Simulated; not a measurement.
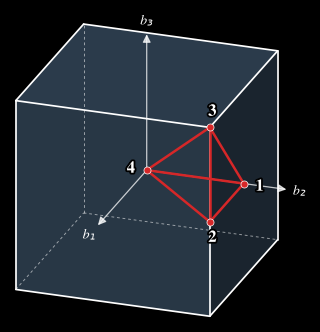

The first Brillouin zone of a simple cubic lattice (cP; extended symbol cP2) is drawn with its special points numbered. Crystal: Ni₃Ge, the end point of a relaxation with the program, DFT PBE, scalar-relativistic, plane waves, PAW. All values are computed from the atomic coordinates in the standard setting (tolerance 0.002 Å).

a = 3.578 Å, b = 3.578 Å, c = 3.578 Å, α = 90.00°, β = 90.00°, γ = 90.00°.

Labels and path follow the convention of Hinuma et al. (2017), as computed by seekpath; the arrows show the directions of the reciprocal primitive vectors b₁, b₂, b₃, in which coordinates are given.

Which special point is each number?

```
no.  label      coordinates
  1      X      (0, 1/2, 0)
  2      M    (1/2, 1/2, 0)
  3      R  (1/2, 1/2, 1/2)
  4      Γ        (0, 0, 0)
```

The PBE cell relaxation behind this (8 atoms in its input) took 2.6 min of wall time on one thread of Arm Neoverse V2, with a peak memory of 0.82 GiB. The host was shared, so the time is rough. The program was a development build.
